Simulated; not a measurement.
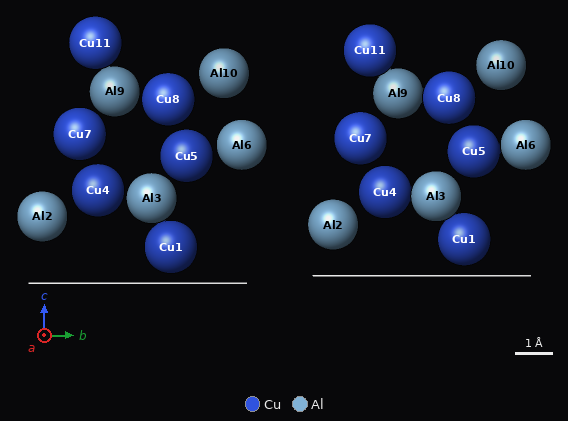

Two geometries of a slab of composition Al5Cu6 (cut from the C2/m phase), drawn at one scale. One is the start of a relaxation, the other its converged end. A spheres-only model of the 2 × 1 repeat of the cell, outlined in the plane, without the vacuum, seen along the a axis.

Computed with an electronic-structure code, DFT PBEsol, scalar-relativistic, plane waves, PAW. Settings: plane-wave cutoff 420 eV; k-point mesh 9 × 6 × 1; occupations gaussian; smearing width 0.1 eV; no spin polarisation; dipole correction; atoms relaxed in a fixed cell; force threshold 0.02 eV/Å; at most 60 steps.

**Which of the two is the end point?**

The right one is the relaxed one. Case: (0 0 1) slab, atoms relaxed. The slab is the (0 0 1) face of AlCu. Over 5 geometry steps the energy falls by 0.310 eV per cell of the calculation. Largest force component: 0.67 eV/Å at the start, 0.0054 eV/Å at the end. The largest moves, 0.33 Å, are those of Cu1 and Cu11. Cu1 goes at 51° to the normal (+c side). By element the largest moves are Cu 0.33 Å, Al 0.29 Å. The lattice vectors keep their values. Near-neighbour distances that change, for instance: Al2–Cu5 2.608 → 2.911 Å, Al10–Cu11 2.575 → 2.400 Å, Cu1–Cu5 2.542 → 2.428 Å, Al6–Cu8 2.377 → 2.474 Å. Among the angles between lasting bonds that change: Cu8–Cu11–Al10 123.2° → 139.5°, Cu5–Al10–Cu11 133.4° → 117.3°, Cu7–Cu11–Al10 61.3° → 74.1°. The run took 26 min on 1 thread of Intel(R) Xeon(R) Processor @ 2.50GHz (Skylake/Cascade Lake) (shared host), peak memory 1.1 GiB.
